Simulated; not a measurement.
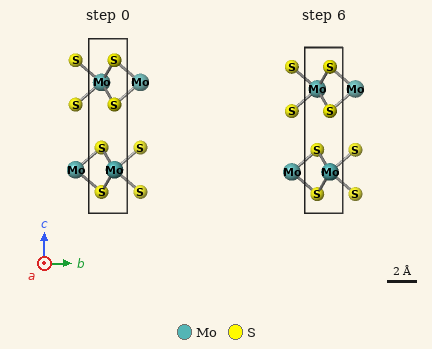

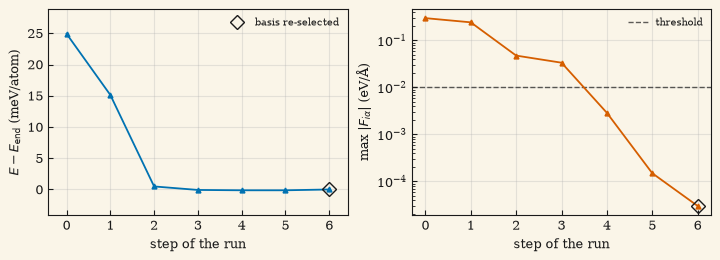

First and last geometry of a relaxation of a crystal of MoS2 (set up in P6_3/mmc), with the history of the run. Style: ball-and-stick. Shown: the cell of the calculation, along the a axis.

The run lets cell and atoms move.

All numbers below come from Kohn-Sham DFT of a periodic cell, PBEsol with D3(BJ), built-in PAW.

The input:
```yaml
crystal:
  lattice:
    - [3.169, 0.0, 0.0]
    - [-1.5845, 2.7444345046, 0.0]
    - [0.0, 0.0, 12.324]
  atoms:
    - { symbol: Mo, position: [0.6666666667, 0.3333333333, 0.75] }
    - { symbol: Mo, position: [0.3333333333, 0.6666666667, 0.25] }
    - { symbol: S, position: [0.6666666667, 0.3333333333, 0.377] }
    - { symbol: S, position: [0.3333333333, 0.6666666667, 0.877] }
    - { symbol: S, position: [0.6666666667, 0.3333333333, 0.123] }
    - { symbol: S, position: [0.3333333333, 0.6666666667, 0.623] }
hamiltonian:
  xc: pbesol
  pseudopotentials: { kind: paw }
  dispersion: d3bj
kpoints:
  mp_grid: { grid: [10, 10, 3] }
scf:
  occupations: { method: fermi_dirac, width: 0.05 }
output:
  forces: true
  stress: true
  eigenvalues: true
relax:
  f_tol: 0.01
  max_steps: 40
  cell: { stress_tol: 0.05 }
```

Command:
```bash
dft run input.yaml --threads 2 --pin off --max-ram 5632MiB --backend cpu --events-out ev --progress --plain --runs-dir out
```

**Read the history and describe the run.**

It converged. The largest moves relative to the cell, 0.076 Å, are those of S atoms. Mo stays in place. The drawn cell changes as follows: a = b 3.169 → 3.109 Å (−1.9 %), c 12.324 → 11.708 Å (−5.0 %); the volume changes by −8.6 %. Near-neighbour distances that change, for instance: Mo–S 2.408 → 2.380 Å. The space group stays P6_3/mmc (No. 194). The energy falls by 24.9 meV per atom in 5 accepted moves (6 points after the start). The largest force component goes from 0.3 to under 0.0001 eV/Å. The pressure goes from −6.37 to 0.00 GPa. At 1 point the geometry stayed and the basis and grid were re-selected for the new cell (energy shift of 0.1 meV per atom at most each time). Cost: 19 s on 2 threads of Arm Neoverse V2, on a shared host, peak memory 0.42 GiB.
